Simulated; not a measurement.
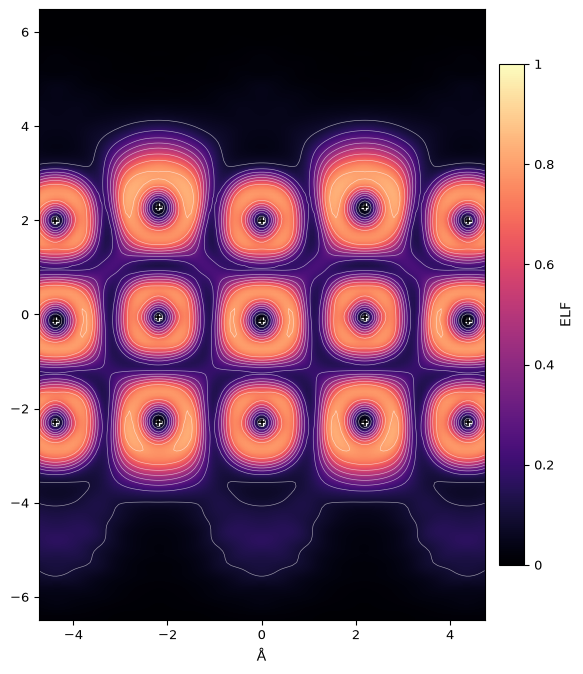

The ELF on a plane through atoms (crosses mark nuclei in the plane).

Method: DFT PBE+D3(BJ), scalar-relativistic, plane waves, PAW.

Candidates:
A. HgC2S2N2, a = 10.88 Å, b = 4.01 Å, c = 6.44 Å, α = 90.00°, β = 95.89°, γ = 90.00°. Space group C2/m.
B. N, a = 3.81 Å, b = 3.81 Å, c = 7.47 Å, α = 90.00°, β = 90.00°, γ = 120.00°. Space group P6₃/mmc; a cell that goes back to a database of computed crystals (as listed there, or changed since), not necessarily the ambient phase.
C. NbN (slab), a = 6.20 Å, b = 6.20 Å, c = 20.38 Å, α = 90.00°, β = 90.00°, γ = 90.00°. Relaxed with some atoms or directions held in place (force components of up to 1.2 eV/Å remain).

> Which candidate gave the map?

Candidate C: NbN on the (110) plane of the calculation cell, a cut from vacuum to vacuum, which holds Nb and N. Nb–N (2.13 Å): the ELF peaks at about 0.80 in the valence shell of N, 0.6 Å from its nucleus, and drops to about 0.20 between the two atoms (no shared electron pair shows on this line). Nb–Nb (3.00 Å): the ELF is about 0.25 at the midpoint: no localised pair shows between them.

Wall time of the runs: PBE+D3(BJ) cell relaxation (2 runs, 4 to 7 atoms), 1.7 to 43 s each on 2 threads of Arm Neoverse V2; PBE+D3(BJ) relaxation (24 atoms), 42 s on 4 threads of Intel Xeon Platinum 8223CL (Skylake/Cascade Lake). This isn't a like-for-like benchmark. The hosts were shared, so the times are rough. The program was a development build.
